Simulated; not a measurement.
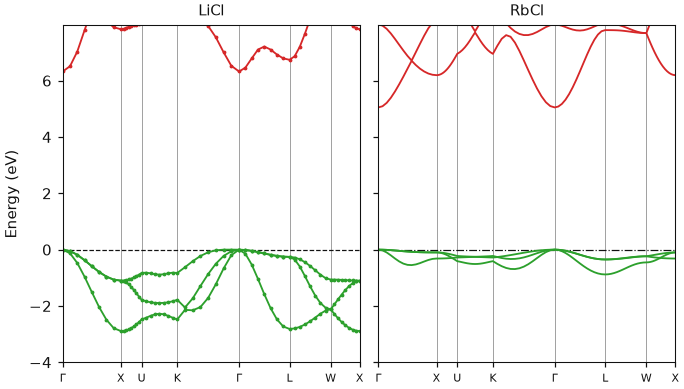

Band structures of two compounds with space group Fm-3m and 2 atoms in the cell that differ in one element, each in its own cell. Zero is the valence-band top, or the Fermi level for a metal. Method: DFT, PBE, PAW with the program's default frozen-core files, scalar-relativistic, no spin polarisation.

### What does putting Rb in place of Li do to the gap?

Gaps along the path: LiCl 6.33 eV (direct), at 16.9 Å³ per atom; RbCl 5.05 eV (direct), at 35.1 Å³ per atom. Going from Li to the heavier Rb narrows the gap by 1.28 eV.

Timing: of two timed runs behind this, the shorter took 7.6 s of wall time and the longer 24 s, on one thread of Intel Xeon Platinum 8259CL (Skylake/Cascade Lake), where recorded. Some shared hosts; development build.
